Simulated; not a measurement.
Start from this file.

```
Si Mo
1.0
     3.19007    0.00000    0.00000
     0.00000    3.19007    0.00000
     0.00000    0.00000    7.82138
Si Mo
4 2
Direct
  0.00000 0.00000 0.33506
  0.50000 0.50000 0.16494
  0.50000 0.50000 0.83506
  0.00000 0.00000 0.66494
  0.00000 0.00000 0.00000
  0.50000 0.50000 0.50000
```

Give a crystallographic description of this input.

Answer. The structure is one of Si₂Mo. Space group I4/mmm (No. 139), lattice body-centred tetragonal. With Z = 2, the cell contains 4 Si, 2 Mo. Mo bonds to ten Si at 2.60 to 2.62 Å. Some metal-metal contacts may not be counted. The bonds build a three-dimensional framework.

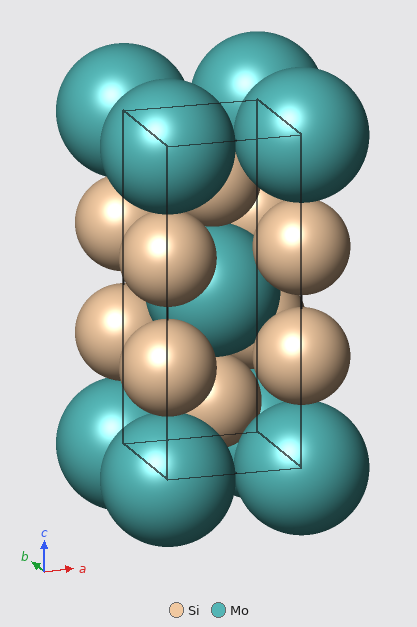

An orthographic space-filling view of the structure, slightly off an axis. The wireframe shows the conventional unit cell. Colours: silicon light orange, molybdenum teal.

Origin of the cell: a structure based on an entry of the Crystallography Open Database. Earlier steps of the study may have refined or changed the cell and positions. A calculation with the program used it as input.

Timing: a run of the PBEsol single point behind this (3 atoms in its input) needed 18 s (wall time) on one thread of Arm Neoverse N1, with a peak memory of 0.42 GiB. The command was `dft run input.yaml --threads 1 --pin off --max-ram 2560MiB --backend cpu --events-out ev --progress --plain --runs-dir out`. The host was shared, and the program was a development build.
